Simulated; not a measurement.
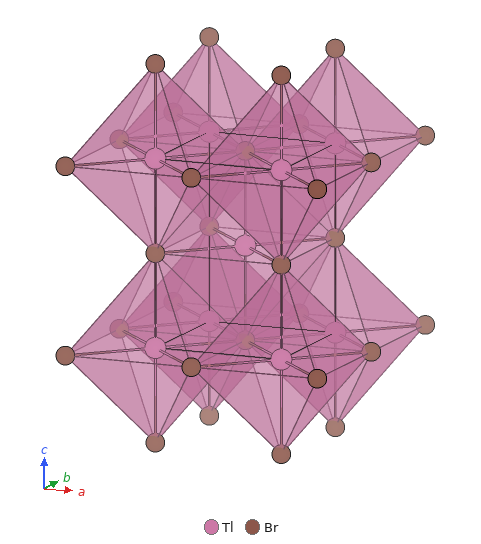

Shown here is a polyhedral view of the crystal, taken slightly off an axis. The simulation cell is drawn as a box. Some neighbours outside the box are added.

Here is the input:
```yaml
crystal:
  lattice:
    - [0.0, -3.3887568635, -3.3887568635]
    - [0.0, 3.3887568635, -3.3887568635]
    - [6.7775137269, 0.0, 0.0]
  atoms:
    - { symbol: Tl, position: [0.0, 0.0, 0.0] }
    - { symbol: Tl, position: [0.5, 0.5, 0.5] }
    - { symbol: Br, position: [0.5, 0.5, 0.0] }
    - { symbol: Br, position: [0.0, 0.0, 0.5] }
basis:
  ecutwfc: 420
kpoints:
  mp_grid: { grid: [6, 6, 4] }
hamiltonian:
  xc: pbe
  dispersion: d3bj
scf:
  occupations: { method: gaussian, width: 0.05 }
output:
  forces: true
  stress: true
  eigenvalues: true
  write_density: true
  write_potential: true
  elf: true
  volumetric_format: npy
```
Run as:
```sh
dft run input.yaml --threads 1 --pin off --max-ram 2560MiB --backend cpu --events-out ev --progress --plain --runs-dir out
```

Theory: DFT PBE+D3(BJ), scalar-relativistic, plane waves, PAW. Numerical settings: 420 eV cutoff, 6×6×4 k-mesh, Gaussian smearing of 0.05 eV, no spin polarisation.

Metal or not?

A semiconductor at this level, with a gap of 2.31 eV on the k-mesh (the true edges may lie between mesh points, so the gap can be somewhat smaller).

State the hydrostatic pressure.

The computed pressure is 0.0 GPa, close to zero.

The structure was taken from a structure listed in the Materials Project. Earlier steps of the study may have refined or changed the cell and positions. An electronic-structure calculation with the program was run on it.

Cost: the PBE+D3(BJ) single point behind this (4 atoms in its input) took 8.6 s of wall time on one thread of Arm Neoverse V1, with a peak memory of 0.4 GiB. The host was shared, so the time is rough. The program was a development build.
